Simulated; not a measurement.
Read the following structure.

```
Hg Te
1.0
     6.57839    0.00000    0.00000
     0.00000    6.57839    0.00000
     0.00000    0.00000    6.57839
Hg Te
4 4
Direct
  0.00000 0.00000 0.00000
  0.00000 0.50000 0.50000
  0.50000 0.00000 0.50000
  0.50000 0.50000 0.00000
  0.25000 0.25000 0.75000
  0.25000 0.75000 0.25000
  0.75000 0.25000 0.25000
  0.75000 0.75000 0.75000
```

Before looking at a picture, describe the arrangement of atoms.

Formula: HgTe. Space group F-43m (No. 216), lattice face-centred cubic. Its structure type: zinc blende (sphalerite type). With Z = 4, the cell contains 4 Hg, 4 Te. The polyhedra are HgTe4 tetrahedra; they share corners. About every Hg there are four Te in a tetrahedral arrangement at 2.85 Å. Around each Te lie four Hg in a tetrahedral arrangement at 2.85 Å. The bonds build a three-dimensional framework.

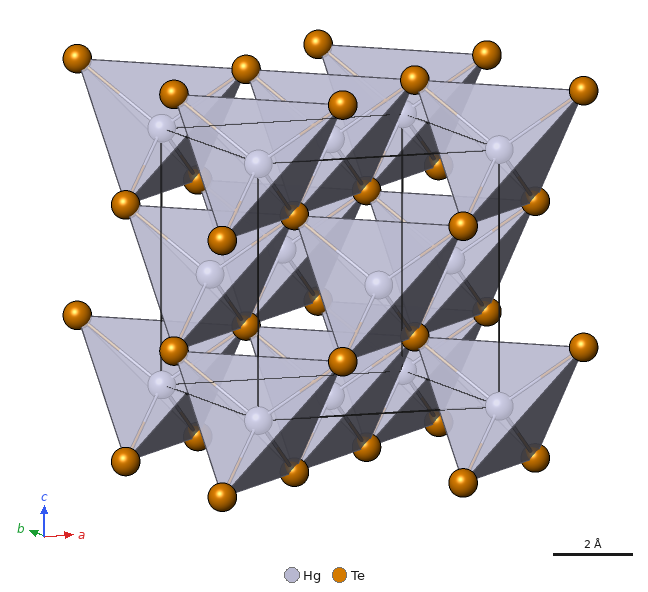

A polyhedral rendering, viewed slightly off an axis. The box is the conventional unit cell; atoms on or close to its faces, edges and corners are drawn wherever they repeat. Some atoms of the next cells are drawn as well. Colours: mercury light grey, tellurium orange.

Its origin is a structure as deposited in the Crystallography Open Database. A relaxation with DFT, r2SCAN, plane waves, PAW gave the geometry drawn.

Run time: the r2SCAN relaxation behind this (2 atoms in its input) needed 15 s of wall time on 2 threads (processor not recorded). Launch command: `dft run input.yaml --threads 2 --pin off --max-ram 2211MiB --backend cpu --events-out ev --progress --plain --runs-dir out`. The program was a development build.
